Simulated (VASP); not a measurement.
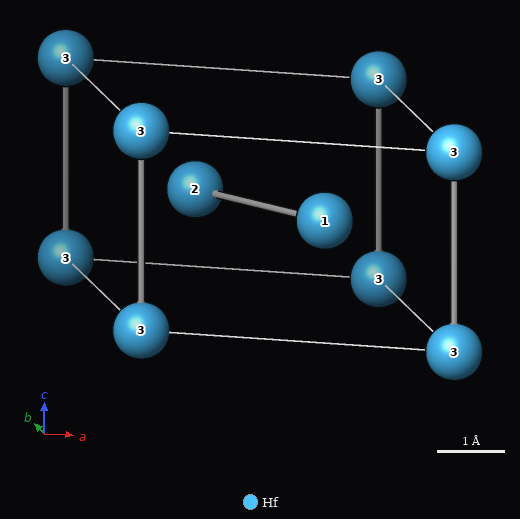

*The input geometry (ball-and-stick view of the cell of the calculation, seen slightly off an axis; atoms are numbered from 1 in the order of the input). An atom can appear more than once, as a periodic image.*

## Run report: Hf, geometry relaxation (part 1 of 2)

The run: geometry relaxation of Hf (P6/mmm, 3 atoms in the cell). Method and program: Kohn-Sham DFT of a periodic cell, PBEsol, VASP PAW PBE potentials, recommended, no spin polarisation (VASP 6.6.1).

The structure derives from a Materials Project entry.

OSZICAR
```
N       E                     dE             d eps       ncg     rms          rms(c)
DAV:   1     0.905819681753E+02    0.90582E+02   -0.17178E+04   350   0.151E+03
DAV:   2    -0.268320425020E+02   -0.11741E+03   -0.11400E+03   393   0.317E+02
DAV:   3    -0.325145362293E+02   -0.56825E+01   -0.53354E+01   449   0.413E+01
DAV:   4    -0.326529982552E+02   -0.13846E+00   -0.13575E+00   408   0.566E+00
DAV:   5    -0.326582972488E+02   -0.52990E-02   -0.52910E-02   477   0.707E-01    0.797E+01
DAV:   6    -0.318249670104E+02    0.83333E+00   -0.75828E-01   360   0.620E+00    0.471E+01
DAV:   7    -0.315353688053E+02    0.28960E+00   -0.13059E+00   345   0.765E+00    0.284E+00
DAV:   8    -0.315217974521E+02    0.13571E-01   -0.95926E-02   375   0.205E+00    0.502E-01
DAV:   9    -0.315220354012E+02   -0.23795E-03   -0.40377E-03   472   0.435E-01    0.361E-01
DAV:  10    -0.315219734571E+02    0.61944E-04   -0.33809E-04   432   0.121E-01    0.877E-02
DAV:  11    -0.315219725163E+02    0.94084E-06   -0.66494E-05   428   0.555E-02    0.407E-02
DAV:  12    -0.315219707986E+02    0.17177E-05   -0.13788E-05   426   0.248E-02    0.134E-02
DAV:  13    -0.315219706307E+02    0.16796E-06   -0.16251E-06   429   0.919E-03    0.787E-03
DAV:  14    -0.315219705591E+02    0.71636E-07   -0.19374E-07   268   0.315E-03
   1 F= -.31521931E+02 E0= -.31515576E+02  d E =-.315219E+02
       N       E                     dE             d eps       ncg     rms          rms(c)
DAV:   1    -0.315219814066E+02   -0.10776E-04   -0.28802E-04   370   0.135E-01    0.535E-02
DAV:   2    -0.315219731994E+02    0.82072E-05   -0.20581E-05   376   0.330E-02    0.119E-02
DAV:   3    -0.315219706869E+02    0.25125E-05   -0.41016E-06   376   0.144E-02    0.413E-03
DAV:   4    -0.315219700686E+02    0.61830E-06   -0.12430E-06   379   0.795E-03    0.383E-03
DAV:   5    -0.315219699196E+02    0.14897E-06   -0.54494E-08   213   0.159E-03    0.212E-03
DAV:   6    -0.315219698241E+02    0.95518E-07   -0.21735E-08   197   0.107E-03
   2 F= -.31521930E+02 E0= -.31515579E+02  d E =0.746888E-06
       N       E                     dE             d eps       ncg     rms          rms(c)
DAV:   1    -0.315219745466E+02   -0.46270E-05   -0.10112E-04   348   0.798E-02    0.331E-02
DAV:   2    -0.315219716930E+02    0.28536E-05   -0.72296E-06   362   0.195E-02    0.689E-03
DAV:   3    -0.315219708055E+02    0.88751E-06   -0.14429E-06   348   0.855E-03    0.246E-03
DAV:   4    -0.315219706902E+02    0.11529E-06   -0.40255E-07   307   0.466E-03    0.224E-03
DAV:   5    -0.315219707633E+02   -0.73097E-07   -0.46043E-08   192   0.174E-03
   3 F= -.31521931E+02 E0= -.31515578E+02  d E =-.199389E-06
```

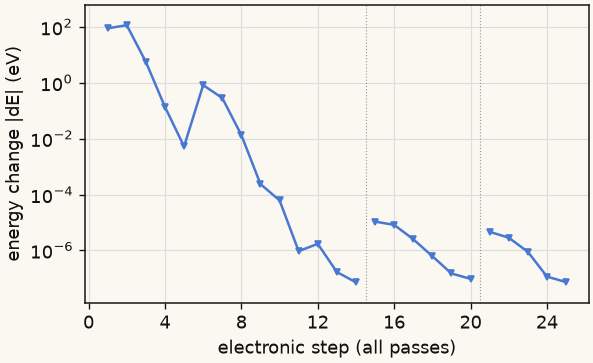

*Convergence of the self-consistent field: energy change |dE| against the electronic step. Each stretch between dotted lines is the SCF of one geometry step of a relaxation.*

The 3 ionic steps take 5 to 14 electronic steps each. The density is held fixed in the first few steps, and dE rises again when its update begins.

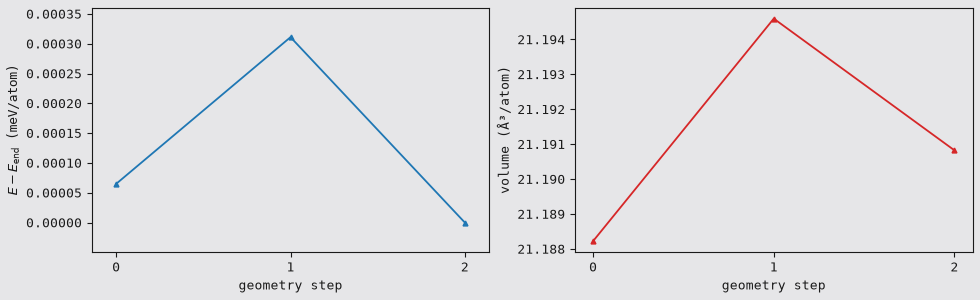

*Progress of the relaxation, step by step (steps are counted from 0).*

The atoms keep their places (all moves are under 0.005 Å). The cell stays as it was. The space group stays P6/mmm (No. 191). The energy falls by next to nothing (0.0 meV per atom) in 2 geometry steps. All forces vanish by symmetry, so only the cell relaxes. (Atoms are counted from 1 in the order of the input.)

Parts of OUTCAR
```
EDIFF = 1E-7
   EDIFFG = -0.002
   ENCUT = 520
   GGA = PS
   IBRION = 2
   ISIF = 3
   ISMEAR = 0
   LASPH = T
   LREAL = F
   NELM = 60
   NSW = 80
   PREC = Accurate
   PSTRESS = 0.001

 ion  position               nearest neighbor table
   1  0.667  0.333  0.500-   2 2.82   2 2.82   2 2.82   3 3.21   3 3.21   3 3.21   3 3.21   3 3.21
                             3 3.21
   2  0.333  0.667  0.500-   1 2.82   1 2.82   1 2.82   3 3.21   3 3.21   3 3.21   3 3.21   3 3.21
                             3 3.21
   3  0.000  0.000  0.000-   1 3.21   2 3.21   1 3.21   2 3.21   1 3.21   1 3.21   2 3.21   2 3.21
                             1 3.21   1 3.21   2 3.21   2 3.21

  LATTYP: Found a hexagonal cell.
 ALAT       =     4.8890944454
 C/A-ratio  =     0.6280582259

  Lattice vectors:

 A1 = (   4.8890944454,   0.0000000000,   0.0000000000)
 A2 = (  -2.4445472227,   4.2340800106,   0.0000000000)
 A3 = (   0.0000000000,   0.0000000000,   3.0706359835)

Analysis of symmetry for initial positions (statically):
=====================================================================
 Subroutine PRICEL returns:
 Original cell was already a primitive cell.

 Routine SETGRP: Setting up the symmetry group for a
 hexagonal supercell.

 Subroutine GETGRP returns: Found 24 space group operations
 (whereof 24 operations were pure point group operations)
 out of a pool of 24 trial point group operations.

The static configuration has the point symmetry D_6h.

Analysis of symmetry for dynamics (positions and initial velocities):
=====================================================================
 Subroutine PRICEL returns:
 Original cell was already a primitive cell.

 Routine SETGRP: Setting up the symmetry group for a
 hexagonal supercell.

 Subroutine GETGRP returns: Found 24 space group operations
 (whereof 24 operations were pure point group operations)
 out of a pool of 24 trial point group operations.

The dynamic configuration has the point symmetry D_6h.

 Subroutine INISYM returns: Found 24 space group operations
 (whereof 24 operations are pure point group operations),
 and found     1 'primitive' translations

----------------------------------------------------------------------------------------

                                     Primitive cell

  volume of cell :      63.5647

  direct lattice vectors                    reciprocal lattice vectors
     4.889094445  0.000000000  0.000000000     0.204536855  0.118089408  0.000000000
    -2.444547223  4.234080011  0.000000000     0.000000000  0.236178815  0.000000000
     0.000000000  0.000000000  3.070635983     0.000000000  0.000000000  0.325665434

  length of vectors
     4.889094445  4.889094462  3.070635983     0.236178816  0.236178815  0.325665434

  position of ions in fractional coordinates (direct lattice)
     0.666666670  0.333333330  0.500000000
     0.333333330  0.666666670  0.500000000
     0.000000000  0.000000000  0.000000000

  ion indices of the primitive-cell ions
   primitive index   ion index
                 1           1
                 2           2
                 3           3

----------------------------------------------------------------------------------------

 KPOINTS: k-points

Automatic generation of k-mesh.
 Grid dimensions read from file:
 generate k-points for:    3    3    4

 Generating k-lattice:

  Cartesian coordinates                     Fractional coordinates (reciprocal lattice)
     0.068178952  0.039363136  0.000000000     0.333333333  0.000000000  0.000000000
     0.000000000  0.078726272  0.000000000     0.000000000  0.333333333  0.000000000
     0.000000000  0.000000000  0.081416358     0.000000000  0.000000000  0.250000000

  Length of vectors
     0.078726272  0.078726272  0.081416358

  Shift w.r.t. Gamma in fractional coordinates (k-lattice)
     0.000000000  0.000000000  0.000000000

 Subroutine IBZKPT returns following result:
 ===========================================

 Found      9 irreducible k-points:

 Following reciprocal coordinates:
            Coordinates               Weight
  0.000000  0.000000  0.000000      1.000000
  0.333333 -0.000000  0.000000      6.000000
  0.333333  0.333333  0.000000      2.000000
  0.000000  0.000000  0.250000      2.000000
  0.333333 -0.000000  0.250000     12.000000
  0.333333  0.333333  0.250000      4.000000
  0.000000  0.000000  0.500000      1.000000
  0.333333 -0.000000  0.500000      6.000000
  0.333333  0.333333  0.500000      2.000000
   k-points           NKPTS =      9   k-points in BZ     NKDIM =      9   number of bands    NBANDS=     19
   number of dos      NEDOS =    301   number of ions     NIONS =      3
   total plane-waves  NPLWV =  31104
   dimension x,y,z NGX =    36 NGY =   36 NGZ =   24
   dimension x,y,z NGXF=    72 NGYF=   72 NGZF=   48
   ions per type =               3
   NGX,Y,Z   is equivalent  to a cutoff of  12.24, 12.24, 12.99 a.u.
   NGXF,Y,Z  is equivalent  to a cutoff of  24.48, 24.48, 25.99 a.u.
 SYSTEM =  unknown system
   PREC   = accura    normal or accurate (medium, high low for compatibility)
   ISTART =      0    job   : 0-new  1-cont  2-samecut
   ICHARG =      2    charge: 1-file 2-atom 10-const
   ISPIN  =      1    spin polarized calculation?
   LNONCOLLINEAR =      F non collinear calculations
   LSORBIT =      F    spin-orbit coupling
   LASPH  =      T    aspherical Exc in radial PAW
   ENCUT  =  520.0 eV  38.22 Ry    6.18 a.u.   9.09  9.09  5.71*2*pi/ulx,y,z
   NELM   =     60;   NELMIN=  2; NELMDL= -5     # of ELM steps
   EDIFF  = 0.1E-06   stopping-criterion for ELM
   LREAL  =      F    real-space projection
   EDIFFG = -.2E-02   stopping-criterion for IOM
   NSW    =     80    number of steps for IOM
   IBRION =      2    ionic relax: 0-MD 1-quasi-New 2-CG
   NFREE  =      1    steps in history (QN), initial steepest desc. (CG)
   ISIF   =      3    stress and relaxation
   ISYM   =      2    0-nonsym 1-usesym 2-fastsym
   POTIM  = 0.5000    time-step for ionic-motion
   TEBEG  =    0.0;   TEEND  =   0.0 temperature during run
   PSTRESS=    0.0 pullay stress
   NELECT =      30.0000    total number of electrons
   NUPDOWN=      -1.0000    fix difference up-down
   EMIN   =  10.00;   EMAX   =-10.00  energy-range for DOS
   EFERMI =   0.00;   METHOD = LEGACY
   ISMEAR =     0;   SIGMA  =   0.10  broadening in eV -4-tet -1-fermi 0-gaus
   EFERMI_NEDOS =   21; number of points for ismear=-14 and -15
   IALGO  =     38    algorithm
   IMIX   =      4    mixing-type and parameters
     AMIX     =   0.40;   BMIX     =  1.00
     AMIX_MAG =   1.60;   BMIX_MAG =  1.00
  volume/ion in A,a.u.               =      21.19       142.99
  Fermi-wavevector in a.u.,A,eV,Ry     =   1.274608  2.408660 22.104373  1.624626
  Thomas-Fermi vector in A             =   2.407367
   LORBIT       =      0    0 simple, 1 ext, 2 COOP (PROOUT), +10 PAW based schemes
   GGA     = PS    functional components
   LHFCALC =     F    Hartree Fock is set to
   AEXX    =    0.0000 exact exchange contribution
   IVDW    =     0    specifies the selected vdW correction
   LEPSILON=     F    determine dielectric tensor
   LRPA    =     F    only Hartree local field effects (RPA)
 conjugate gradient relaxation of ions
 non-spin polarized calculation
 Gauss-broadening in eV      SIGMA  =   0.10
  energy-cutoff  :      520.00
  volume of cell :       63.56
 maximum number of plane-waves:      1731
   NGX = 19   NGY = 19   NGZ = 11

--------------------------------------- Ionic step        1  -------------------------------------------

 number of electron      30.0000000 magnetization

 Free energy of the ion-electron system (eV)
  ---------------------------------------------------
  ext. energy  EPLUGINS =         0.00000000
  ---------------------------------------------------
  free energy    TOTEN  =       -31.52197056 eV

  energy without entropy =      -31.50926059  energy(sigma->0) =      -31.51561557

------------------------ aborting loop because EDIFF is reached ----------------------------------------

  FORCE on cell =-STRESS in cart. coord.  units (eV):
  Direction    XX          YY          ZZ          XY          YZ          ZX
  --------------------------------------------------------------------------------------
  -------------------------------------------------------------------------------------
  Total        0.0058356      0.0058356      0.0071454      0.0000000      0.0000000      0.0000000
  in kB        0.1470895      0.1470895      0.1801042      0.0000000      0.0000000      0.0000000
  external PRESSURE =       0.1570944 kB  Pullay stress =       0.0010000 kB

 VOLUME and BASIS-vectors are now :
 -----------------------------------------------------------------------------
  energy-cutoff  :      520.00
  volume of cell :       63.56
      direct lattice vectors                 reciprocal lattice vectors
     4.889094445  0.000000000  0.000000000     0.204536855  0.118089408  0.000000000
    -2.444547223  4.234080011  0.000000000     0.000000000  0.236178815  0.000000000
     0.000000000  0.000000000  3.070635983     0.000000000  0.000000000  0.325665434

 POSITION                                       TOTAL-FORCE (eV/Angst)
```

The PBEsol cell relaxation behind this (3 atoms in its input) took 15 s on 4 MPI ranks of Intel Xeon Platinum 8375C (Ice Lake). Command: `mpirun -np 4 vasp_std > vasp.out`. The host was shared, so the time is rough.
